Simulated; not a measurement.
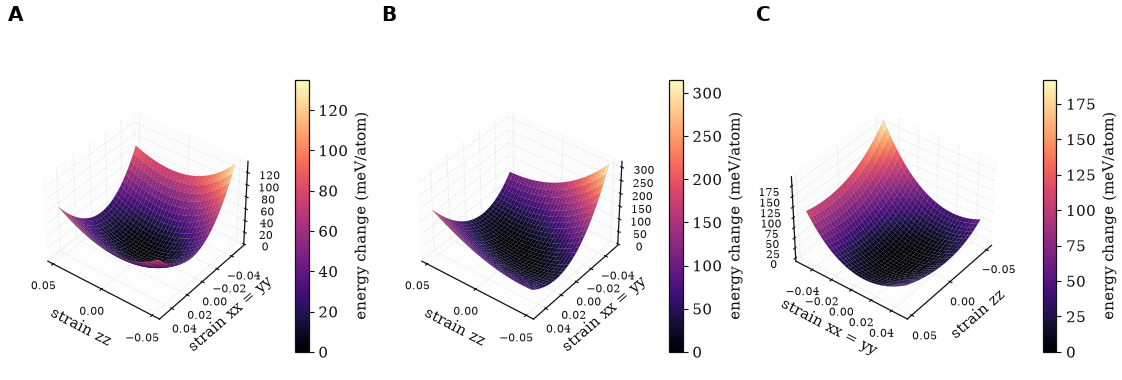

Each panel shows the map of the energy change over strain zz and strain xx = yy for one of these solids: GaP, P6_3mc (No. 186), 20.9 Å³/atom; Rh, Fm-3m (No. 225), 14.0 Å³/atom; Si, P6/mmm (No. 191), 14.7 Å³/atom.

Method: biaxial strain in the xy plane and strain along z of a crystal, fractional coordinates fixed, by plane-wave density functional theory with PAW datasets, free energies less that of the undisturbed cell, pressure positive in compression. Level: PBE, no spin polarisation.

**Match the panels to the solids.**

A is GaP (energy change from 0 meV/atom to 135 meV/atom); B is Rh (energy change from 0 meV/atom to 315 meV/atom); C is Si (energy change from 0 meV/atom to 192 meV/atom).

For Si, limits of the calculation: reference crystal is not relaxed.

Cost: 75 of the runs behind this (PBE single point) took 2.2 to 17 s of wall time each (median 6.6 s), on 1 to 2 threads of Intel Xeon at 2.5 GHz (Skylake/Cascade Lake) or Intel Xeon at 2.7 GHz. The hosts were shared with other jobs. The program was a development build.
